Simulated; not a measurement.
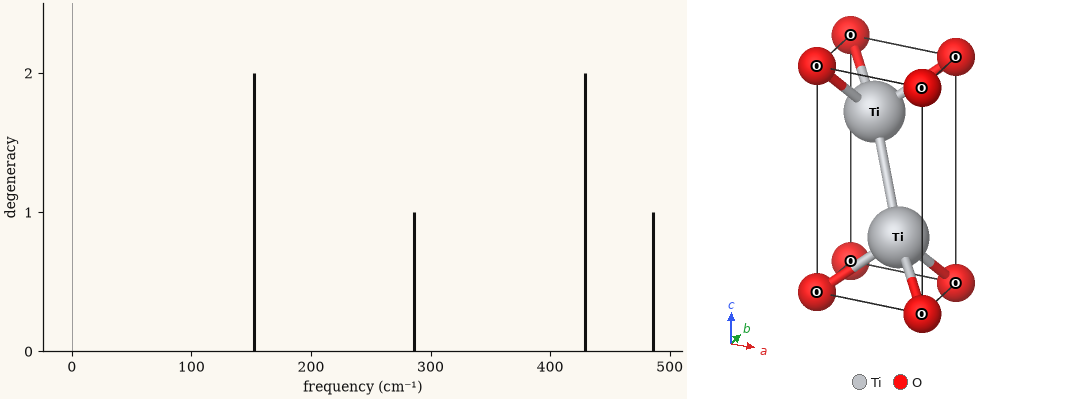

The plot gives the computed zone-centre optical phonon frequencies (the three acoustic modes are left out) for Ti₂O, space group P-3m1 (No. 164). The conventional cell is drawn beside the plot.

Structure:
```
Ti O
1.0
     2.97429    0.00000    0.00000
    -1.48714    2.57581    0.00000
     0.00000    0.00000    4.75603
Ti O
2 1
Direct
  0.66667 0.33333 0.26115
  0.33333 0.66667 0.73885
  0.00000 0.00000 0.00000
```

Method: harmonic phonon frequencies at the zone centre with atoms at rest in the given cell, without the long-range term of polar modes, the three translations left out, imaginary frequencies are negative; plane waves with PAW datasets, Γ-centred k mesh. Level: PBEsol, no spin polarisation.

wave cutoff 420 eV; k mesh 18×18×10; occupations Fermi–Dirac; smearing width 0.15 eV; volume relative to the relaxed cell 1.02; phonon method linear response.

This calculation gives: highest mode 486.4 cm⁻¹ and lowest optical mode 152.5 cm⁻¹.

Now the cell is compressed by 3.9 % in volume, to 11.67 Å³/atom, with its shape relaxed. How do these quantities change?

The highest mode rises from 486.4 to 521.5 cm⁻¹ (+7.2 %) and the lowest optical mode rises from 152.5 to 166.3 cm⁻¹ (+9.0 %). The shift of the highest mode amounts to a Grüneisen parameter of 1.74.

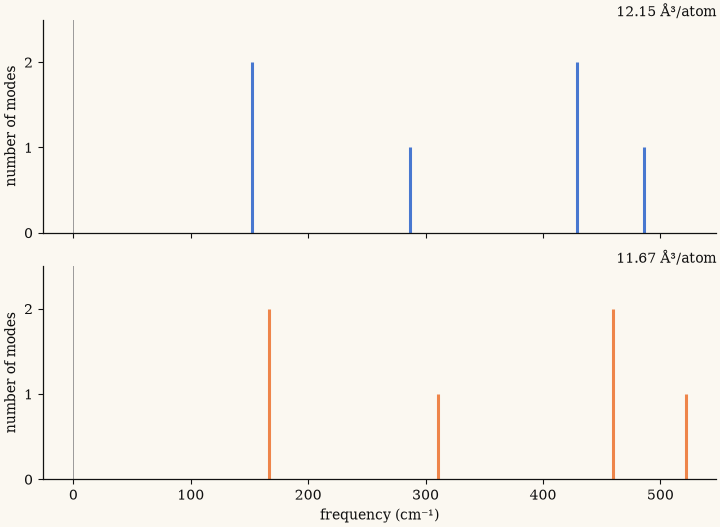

The two results together.

For 12.15 Å³/atom, limits of the calculation: metal sensitive to the k mesh; no spin polarisation, a magnetic state may lie lower.

For 11.67 Å³/atom, limits of the calculation: bands taken in; metal sensitive to the k mesh; no spin polarisation, a magnetic state may lie lower.

Run times: of two timed runs behind this (PBEsol phonon), the shorter took 5.5 min of wall time and the longer 9.8 min, on one thread of Arm Neoverse V2. Launch command: `dft run input.yaml --threads 1 --pin off --max-ram 3072MiB --backend cpu --events-out ev --progress --plain --runs-dir out`. The hosts were shared, and the program was a development build.
